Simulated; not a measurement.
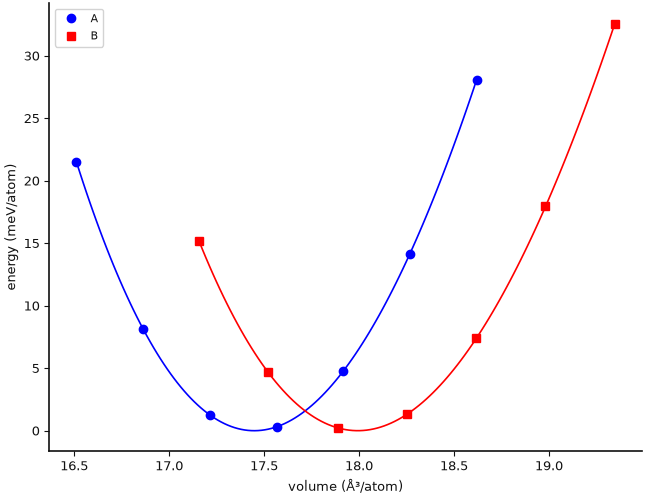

The figure compares two calculations of the energy against volume, each curve from its own zero. The first is for Ti₃In, space group I4/mmm (No. 139).

The cell holds 4 atoms.

Computed with an electronic-structure code: plane-wave DFT, no spin polarisation; energies at scaled volumes of the given cell, shape and fractions fixed, counted from the fit's minimum, third-order Birch-Murnaghan fit. Level: r2SCAN.

- k mesh: 9×9×9
- occupations: Fermi–Dirac
- smearing width: 0.05 eV
- potentials: built-in PAW
- wave cutoff: 500 eV
- density cutoff: 2000 eV

In the second, In is replaced by Nb on all its sites, which gives Ti₃Nb in the same structure.

**Which of A and B is the second calculation, and what did the change do?**

A. The equilibrium volume falls from 17.99 to 17.45 Å³/atom (−3.0 %) and the bulk modulus rises from 116 to 126 GPa (+8.6 %).

For both, limits of the calculation: the atomic fractions, and in a volume scan the shape, are frozen while scaling, which makes layered, chain and framework solids too stiff.

V0 and the bulk modulus come from third-order Birch–Murnaghan fits.

Cost: of two timed runs behind this (r2SCAN equation of state; inputs of 4 atoms), the shorter needed 1.7 min of wall time and the longer 2.1 min, on 2 threads of Arm Neoverse V1 or Arm Neoverse V2. The hosts were shared, and the program was a development build.
